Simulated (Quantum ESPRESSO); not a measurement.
**Run report: SnS$_{2}$, density-of-states run (part 1 of 2)**

- system: SnS$_{2}$ (P-3m1, 3 atoms in the cell)
- method: Kohn-Sham DFT of a periodic cell, LDA, PseudoDojo 0.4.1 SR LDA stringent, no spin polarisation (Quantum ESPRESSO 7.5)

The structure derives from an entry of the Crystallography Open Database.

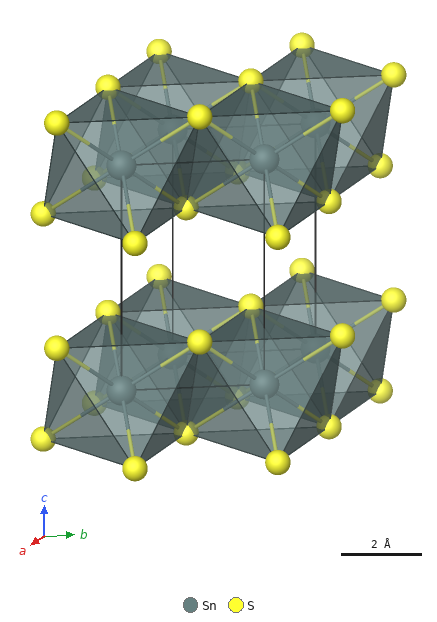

The input geometry (polyhedral view of the cell of the calculation, seen slightly off an axis; polyhedra are completed across the faces of the cell).

**Key numbers**

- outcome: converged
- space group (tolerance 0.01 Å): P-3m1 (164)
- electrons treated: 34
- free energy: −6630.1259 eV
- Fermi energy: 8.015 eV
- gap on the k-point mesh: 1.27 eV
- pressure: −1.57 GPa
- largest force (length of the vector): 0.009 eV/Å
- hardware: 1 thread of Arm Neoverse V1, 24 GiB of memory available, shared host
- wall time: 6.3 min
- peak memory: 0.35 GiB

**Notes**

Settings noted for this run: smearing set to methfessel-paxton (from fermi-dirac); width set to 0.3 (from 0.1). The settings depart from the standard set-up of this series, which can bear on the numbers.

**Input file**
```
&CONTROL
  calculation = 'scf'
  prefix = 'pwscf'
  outdir = './tmp'
  pseudo_dir = './pseudo'
  tprnfor = .true.
  tstress = .true.
  disk_io = 'low'
/
&SYSTEM
  ibrav = 0
  nat = 3
  ntyp = 2
  ecutwfc = 86
  nbnd = 25
  occupations = 'smearing'
  smearing = 'mp'
  degauss = 0.02204959
/
&ELECTRONS
  conv_thr = 6d-10
  electron_maxstep = 120
  mixing_beta = 0.5
/
ATOMIC_SPECIES
Sn   118.7100 Sn.upf
S     32.0600 S.upf
CELL_PARAMETERS angstrom
   3.6390000000    0.0000000000    0.0000000000
  -1.8195000000    3.1514664444    0.0000000000
   0.0000000000    0.0000000000    5.8680000000
ATOMIC_POSITIONS crystal
Sn     0.0000000000    0.0000000000    0.0000000000
S      0.6666666667    0.3333333333    0.7500000000
S      0.3333333333    0.6666666667    0.2500000000
K_POINTS automatic
8 8 5 0 0 0
```

**File nscf.in**
```
&CONTROL
  calculation = 'nscf'
  prefix = 'pwscf'
  outdir = './tmp'
  pseudo_dir = './pseudo'
  disk_io = 'low'
/
&SYSTEM
  ibrav = 0
  nat = 3
  ntyp = 2
  ecutwfc = 86
  nbnd = 25
  occupations = 'tetrahedra_opt'
/
&ELECTRONS
  conv_thr = 1d-08
  electron_maxstep = 120
  mixing_beta = 0.5
/
ATOMIC_SPECIES
Sn   118.7100 Sn.upf
S     32.0600 S.upf
CELL_PARAMETERS angstrom
   3.6390000000    0.0000000000    0.0000000000
  -1.8195000000    3.1514664444    0.0000000000
   0.0000000000    0.0000000000    5.8680000000
ATOMIC_POSITIONS crystal
Sn     0.0000000000    0.0000000000    0.0000000000
S      0.6666666667    0.3333333333    0.7500000000
S      0.3333333333    0.6666666667    0.2500000000
K_POINTS automatic
12 12 8 0 0 0
```

**File dos.in**
```
&DOS
  prefix = 'pwscf'
  outdir = './tmp'
  fildos = 'dos.dat'
  Emin = -7
  Emax = 18
  DeltaE = 0.05
/
```

Run as:
```bash
OMP_NUM_THREADS=1 pw.x -in pw.in > pw.out
OMP_NUM_THREADS=1 pw.x -in nscf.in > nscf.out
OMP_NUM_THREADS=1 dos.x -in dos.in > dos.out
```

**What the program printed**
```
This program is part of the open-source Quantum ESPRESSO suite
     for quantum simulation of materials; please cite
         "P. Giannozzi et al., J. Phys.:Condens. Matter 21 395502 (2009);
         "P. Giannozzi et al., J. Phys.:Condens. Matter 29 465901 (2017);
         "P. Giannozzi et al., J. Chem. Phys. 152 154105 (2020);
          URL
     in publications or presentations arising from this work. More details at

     Message from routine setup:
     using ibrav=0 with symmetry is DISCOURAGED, use correct ibrav instead

     G-vector sticks info
     --------------------
     sticks:   dense  smooth     PW     G-vecs:    dense   smooth      PW
     Sum        1135    1135    313                49007    49007    7475

     Using Slab Decomposition

     bravais-lattice index     =            0
     lattice parameter (alat)  =       6.8767  a.u.
     unit-cell volume          =     454.1313 (a.u.)^3
     number of atoms/cell      =            3
     number of atomic types    =            2
     number of electrons       =        34.00
     number of Kohn-Sham states=           25
     kinetic-energy cutoff     =      86.0000  Ry
     charge density cutoff     =     344.0000  Ry
     scf convergence threshold =      6.0E-10
     mixing beta               =       0.5000
     number of iterations used =            8  plain     mixing
     Exchange-correlation= SLA  PW   NOGX NOGC
                           (   1   4   0   0   0   0   0)

     celldm(1)=   6.876713  celldm(2)=   0.000000  celldm(3)=   0.000000
     celldm(4)=   0.000000  celldm(5)=   0.000000  celldm(6)=   0.000000

     crystal axes: (cart. coord. in units of alat)
               a(1) = (   1.000000   0.000000   0.000000 )
               a(2) = (  -0.500000   0.866025   0.000000 )
               a(3) = (   0.000000   0.000000   1.612531 )

     reciprocal axes: (cart. coord. in units 2 pi/alat)
               b(1) = (  1.000000  0.577350 -0.000000 )
               b(2) = (  0.000000  1.154701  0.000000 )
               b(3) = (  0.000000 -0.000000  0.620143 )

     PseudoPot. # 1 for Sn read from file:
     Sn.upf
     Pseudo is Norm-conserving + core correction, Zval = 22.0
     Generated using ONCVPSP code by D. R. Hamann
     Using radial grid of 1608 points,  6 beta functions with:
                l(1) =   0
                l(2) =   0
                l(3) =   1
                l(4) =   1
                l(5) =   2
                l(6) =   2

     PseudoPot. # 2 for S  read from file:
     S.upf
     Pseudo is Norm-conserving + core correction, Zval =  6.0
     Generated using ONCVPSP code by D. R. Hamann
     Using radial grid of 1132 points,  6 beta functions with:
                l(1) =   0
                l(2) =   0
                l(3) =   1
                l(4) =   1
                l(5) =   2
                l(6) =   2

     atomic species   valence    mass     pseudopotential
     Sn               22.00   118.71000     Sn( 1.00)
     S                 6.00    32.06000     S ( 1.00)

     12 Sym. Ops., with inversion, found

   Cartesian axes

     site n.     atom                  positions (alat units)
         1        Sn     tau(   1) = (   0.0000000   0.0000000   0.0000000  )
         2        S      tau(   2) = (   0.5000000   0.2886751   1.2093982  )
         3        S      tau(   3) = (  -0.0000000   0.5773503   0.4031327  )

     number of k points=    40  Methfessel-Paxton smearing, width (Ry)=  0.0220
                       cart. coord. in units 2pi/alat
        k(    1) = (   0.0000000   0.0000000   0.0000000), wk =   0.0062500
        k(    2) = (   0.0000000   0.0000000   0.1240286), wk =   0.0125000
        k(    3) = (   0.0000000   0.0000000   0.2480573), wk =   0.0125000
        k(    4) = (   0.0000000   0.1443376   0.0000000), wk =   0.0375000
        k(    5) = (   0.0000000   0.1443376   0.1240286), wk =   0.0375000
        k(    6) = (   0.0000000   0.1443376   0.2480573), wk =   0.0375000
        k(    7) = (   0.0000000   0.2886751   0.0000000), wk =   0.0375000
        k(    8) = (   0.0000000   0.2886751   0.1240286), wk =   0.0375000
        k(    9) = (   0.0000000   0.2886751   0.2480573), wk =   0.0375000
        k(   10) = (   0.0000000   0.4330127   0.0000000), wk =   0.0375000
        k(   11) = (   0.0000000   0.4330127   0.1240286), wk =   0.0375000
        k(   12) = (   0.0000000   0.4330127   0.2480573), wk =   0.0375000
        k(   13) = (   0.0000000  -0.5773503   0.0000000), wk =   0.0187500
        k(   14) = (   0.0000000  -0.5773503   0.1240286), wk =   0.0375000
        k(   15) = (   0.0000000  -0.5773503   0.2480573), wk =   0.0375000
        k(   16) = (   0.1250000   0.2165064   0.0000000), wk =   0.0375000
        k(   17) = (   0.1250000   0.2165064   0.1240286), wk =   0.0750000
        k(   18) = (   0.1250000   0.2165064   0.2480573), wk =   0.0750000
        k(   19) = (   0.1250000   0.3608439   0.0000000), wk =   0.0750000
        k(   20) = (   0.1250000   0.3608439   0.1240286), wk =   0.0750000
        k(   21) = (   0.1250000   0.3608439   0.2480573), wk =   0.0750000
        k(   22) = (   0.1250000   0.5051815   0.0000000), wk =   0.0750000
        k(   23) = (   0.1250000   0.5051815   0.1240286), wk =   0.0750000
        k(   24) = (   0.1250000   0.5051815   0.2480573), wk =   0.0750000
        k(   25) = (   0.2500000   0.4330127   0.0000000), wk =   0.0375000
        k(   26) = (   0.2500000   0.4330127   0.1240286), wk =   0.0750000
        k(   27) = (   0.2500000   0.4330127   0.2480573), wk =   0.0750000
        k(   28) = (   0.2500000   0.5773503   0.0000000), wk =   0.0375000
        k(   29) = (   0.2500000   0.5773503   0.1240286), wk =   0.0750000
        k(   30) = (   0.2500000   0.5773503   0.2480573), wk =   0.0750000
        k(   31) = (   0.0000000   0.1443376  -0.1240286), wk =   0.0375000
        k(   32) = (   0.0000000   0.1443376  -0.2480573), wk =   0.0375000
        k(   33) = (   0.0000000   0.2886751  -0.1240286), wk =   0.0375000
        k(   34) = (   0.0000000   0.2886751  -0.2480573), wk =   0.0375000
        k(   35) = (   0.0000000   0.4330127  -0.1240286), wk =   0.0375000
        k(   36) = (   0.0000000   0.4330127  -0.2480573), wk =   0.0375000
        k(   37) = (  -0.1250000   0.3608439  -0.1240286), wk =   0.0750000
        k(   38) = (  -0.1250000   0.3608439  -0.2480573), wk =   0.0750000
        k(   39) = (  -0.1250000   0.5051815  -0.1240286), wk =   0.0750000
        k(   40) = (  -0.1250000   0.5051815  -0.2480573), wk =   0.0750000

     Dense  grid:    49007 G-vectors     FFT dimensions: (  45,  45,  72)

     Initial potential from superposition of free atoms

     starting charge      33.9987, renormalised to      34.0000
     Starting wfcs are   21 randomized atomic wfcs +    4 random wfcs

     Self-consistent Calculation

     iteration #  1     ecut=    86.00 Ry     beta= 0.50
     Davidson diagonalization with overlap
     ethr =  1.00E-02,  avg # of iterations =  5.0

     Threshold (ethr) on eigenvalues was too large:
     Diagonalizing with lowered threshold

     Davidson diagonalization with overlap
     ethr =  3.51E-04,  avg # of iterations =  2.4

     total energy              =    -487.27655193 Ry
     estimated scf accuracy    <       0.11845666 Ry

     iteration #  2     ecut=    86.00 Ry     beta= 0.50
     Davidson diagonalization with overlap
     ethr =  3.48E-04,  avg # of iterations =  2.0

     total energy              =    -487.29982260 Ry
     estimated scf accuracy    <       0.02451344 Ry

     iteration #  3     ecut=    86.00 Ry     beta= 0.50
     Davidson diagonalization with overlap
     ethr =  7.21E-05,  avg # of iterations =  3.2

     total energy              =    -487.30491583 Ry
     estimated scf accuracy    <       0.00332021 Ry

     iteration #  4     ecut=    86.00 Ry     beta= 0.50
     Davidson diagonalization with overlap
     ethr =  9.77E-06,  avg # of iterations =  3.6

     total energy              =    -487.30525722 Ry
     estimated scf accuracy    <       0.00031989 Ry

     iteration #  5     ecut=    86.00 Ry     beta= 0.50
     Davidson diagonalization with overlap
     ethr =  9.41E-07,  avg # of iterations =  3.6

     total energy              =    -487.30526699 Ry
     estimated scf accuracy    <       0.00000496 Ry

     iteration #  6     ecut=    86.00 Ry     beta= 0.50
     Davidson diagonalization with overlap
     ethr =  1.46E-08,  avg # of iterations =  2.9

     total energy              =    -487.30526862 Ry
     estimated scf accuracy    <       0.00000027 Ry

     iteration #  7     ecut=    86.00 Ry     beta= 0.50
     Davidson diagonalization with overlap
     ethr =  7.82E-10,  avg # of iterations =  2.9

     total energy              =    -487.30526868 Ry
     estimated scf accuracy    <       0.00000003 Ry

     iteration #  8     ecut=    86.00 Ry     beta= 0.50
     Davidson diagonalization with overlap
     ethr =  9.88E-11,  avg # of iterations =  2.0

     total energy              =    -487.30526869 Ry
     estimated scf accuracy    <          2.4E-09 Ry

     iteration #  9     ecut=    86.00 Ry     beta= 0.50
     Davidson diagonalization with overlap
     ethr =  7.16E-12,  avg # of iterations =  2.7

     total energy              =    -487.30526869 Ry
     estimated scf accuracy    <          9.6E-10 Ry

     iteration # 10     ecut=    86.00 Ry     beta= 0.50
     Davidson diagonalization with overlap
     ethr =  2.84E-12,  avg # of iterations =  2.0

     End of self-consistent calculation

          k = 0.0000 0.0000 0.0000 (  6087 PWs)   bands (ev):

  -121.1621 -77.0779 -77.0779 -77.0708 -13.5489 -13.5489 -13.4986 -13.4708
   -13.4708  -6.5523  -4.4043   1.5784   6.6850   6.6850   6.9801   6.9801
     7.3620   9.0811  10.8070  12.6292  12.6292  16.1429  16.7685  16.7685
    17.6625

          k = 0.0000 0.0000 0.1240 (  6135 PWs)   bands (ev):

  -121.1621 -77.0779 -77.0779 -77.0708 -13.5492 -13.5492 -13.4988 -13.4712
   -13.4712  -6.4978  -4.5364   1.9014   6.5860   6.6473   6.6473   7.0365
     7.0365   9.6447  10.8375  12.5323  12.5323  16.1661  16.5229  16.5229
    17.1494

          k = 0.0000 0.0000 0.2481 (  6116 PWs)   bands (ev):

  -121.1621 -77.0779 -77.0779 -77.0708 -13.5491 -13.5491 -13.4985 -13.4711
   -13.4711  -6.3959  -4.7551   2.5609   5.5257   6.6031   6.6031   7.1119
     7.1119  10.2281  10.8783  12.3844  12.3844  15.9888  16.2243  16.2243
    16.8974

          k = 0.0000 0.1443 0.0000 (  6119 PWs)   bands (ev):

  -121.1621 -77.0780 -77.0779 -77.0708 -13.5595 -13.5396 -13.4913 -13.4773
   -13.4702  -6.3729  -4.2797   1.6256   5.3401   6.1459   6.3152   7.1949
     7.3503   9.9287  11.5144  12.3792  12.9408  15.5604  16.3687  16.9399
    17.1457

          k = 0.0000 0.1443 0.1240 (  6101 PWs)   bands (ev):

  -121.1621 -77.0780 -77.0779 -77.0708 -13.5594 -13.5394 -13.4913 -13.4773
   -13.4701  -6.3187  -4.4062   1.8863   5.4237   6.2248   6.2667   6.8507
     7.0835  10.0017  11.6126  12.5519  13.0255  15.4739  16.0165  16.5864
    17.3937

          k = 0.0000 0.1443 0.2481 (  6103 PWs)   bands (ev):

  -121.1621 -77.0780 -77.0779 -77.0708 -13.5596 -13.5394 -13.4910 -13.4774
   -13.4702  -6.2178  -4.6170   2.4056   5.5431   5.6970   6.2557   6.5443
     7.0581  10.1538  11.6847  12.8395  12.8919  15.0644  15.9848  16.4784
    17.3048

          k = 0.0000 0.2887 0.0000 (  6116 PWs)   bands (ev):

  -121.1621 -77.0782 -77.0780 -77.0708 -13.5883 -13.5220 -13.4948 -13.4675
   -13.4627  -5.8553  -3.9837   1.5107   3.7924   5.1011   5.4367   7.1622
     7.2022   9.8199  11.8480  13.3698  13.4983  14.3839  15.8890  17.4260
    17.4581

          k = 0.0000 0.2887 0.1240 (  6114 PWs)   bands (ev):

  -121.1621 -77.0782 -77.0780 -77.0708 -13.5885 -13.5219 -13.4948 -13.4674
   -13.4627  -5.8026  -4.0886   1.5210   4.1656   5.1166   5.5104   6.7268
     7.0598   9.4545  12.1181  13.6309  14.0296  14.6387  15.8435  16.6367
    17.1702

          k = 0.0000 0.2887 0.2481 (  6108 PWs)   bands (ev):

  -121.1621 -77.0782 -77.0780 -77.0708 -13.5884 -13.5220 -13.4948 -13.4673
   -13.4628  -5.7060  -4.2696   1.7042   4.2071   5.5244   5.5886   6.0674
     6.9301   9.4089  12.3494  13.7110  13.7765  14.6348  16.0854  16.7938
    17.2891

          k = 0.0000 0.4330 0.0000 (  6136 PWs)   bands (ev):

  -121.1621 -77.0785 -77.0780 -77.0708 -13.6196 -13.5142 -13.5073 -13.4464
   -13.4451  -5.1006  -3.7801   0.7741   3.1462   4.4603   4.9209   6.6573
     7.1029   9.1455  11.7789  13.3358  13.3866  14.6099  16.8767  17.7227
    19.0103

          k = 0.0000 0.4330 0.1240 (  6111 PWs)   bands (ev):

  -121.1621 -77.0785 -77.0780 -77.0708 -13.6195 -13.5141 -13.5073 -13.4461
   -13.4451  -5.0549  -3.8372   0.6520   3.2503   4.7804   4.9835   6.4934
     6.9606   8.8216  11.8877  13.6974  13.7984  14.5955  16.4721  17.5106
    18.6975

          k = 0.0000 0.4330 0.2481 (  6109 PWs)   bands (ev):

  -121.1621 -77.0785 -77.0780 -77.0708 -13.6197 -13.5142 -13.5073 -13.4460
   -13.4450  -4.9718  -3.9491   0.6474   2.9980   5.0749   5.4600   6.3071
     6.7763   8.7533  12.1018  13.3760  13.9786  14.0728  17.2156  17.9304
    18.5586

          k = 0.0000-0.5774 0.0000 (  6124 PWs)   bands (ev):

  -121.1621 -77.0786 -77.0781 -77.0708 -13.6327 -13.5133 -13.5121 -13.4377
   -13.4353  -4.5527  -3.8827   0.3356   2.8799   4.5351   4.7356   6.2467
     7.0531   8.9236  11.6280  13.0972  13.3242  14.8436  17.4857  18.1588
    20.7718

          k = 0.0000-0.5774 0.1240 (  6108 PWs)   bands (ev):

  -121.1621 -77.0786 -77.0780 -77.0707 -13.6328 -13.5131 -13.5121 -13.4373
   -13.4353  -4.5197  -3.9033   0.2716   2.6981   4.7879   4.8019   6.5148
     6.9279   8.7048  11.6841  13.3936  13.5920  14.0041  17.2786  18.6408
    20.0192

          k = 0.0000-0.5774 0.2481 (  6116 PWs)   bands (ev):

  -121.1621 -77.0786 -77.0780 -77.0707 -13.6331 -13.5132 -13.5122 -13.4372
   -13.4352  -4.4587  -3.9444   0.1774   2.4458   4.8838   5.3658   6.6359
     6.7214   8.6354  11.8421  12.8264  13.6291  14.0788  17.5145  18.9420
    19.4355
```
